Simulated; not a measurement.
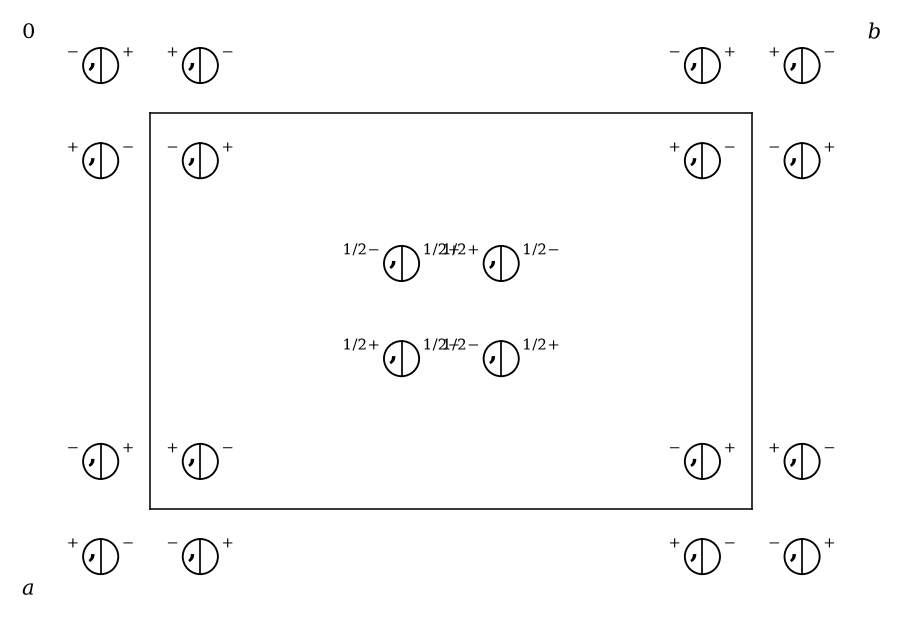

General positions of a space group, projected down c, computed from the operations of a computed or model structure of composition Ag2PdO2.

A circle is a general position, a comma marks the mirror image, + and − with a fraction give the height (along the projection axis: ½+ is ½ plus the coordinate, − is its negative), and a split circle stands for two positions above each other.

Give the Hermann–Mauguin symbol and number.

Immm, No. 71; body-centred orthorhombic, point group mmm, 16 general positions a cell.

Write the general positions (in any order).

For each centring vector (0, 0, 0), (1/2, 1/2, 1/2):
x, y, z; −x, −y, −z; −x, −y, z; x, y, −z; x, −y, −z; −x, y, z; −x, y, −z; x, −y, z

Timing: the r2SCAN+rVV10 relaxation behind this (5 atoms in its input) took 1.9 min of wall time on 2 threads of AMD EPYC 7R13 (Zen 3), with a peak memory of 1.3 GiB. The host was shared with other jobs. The program was a development build.
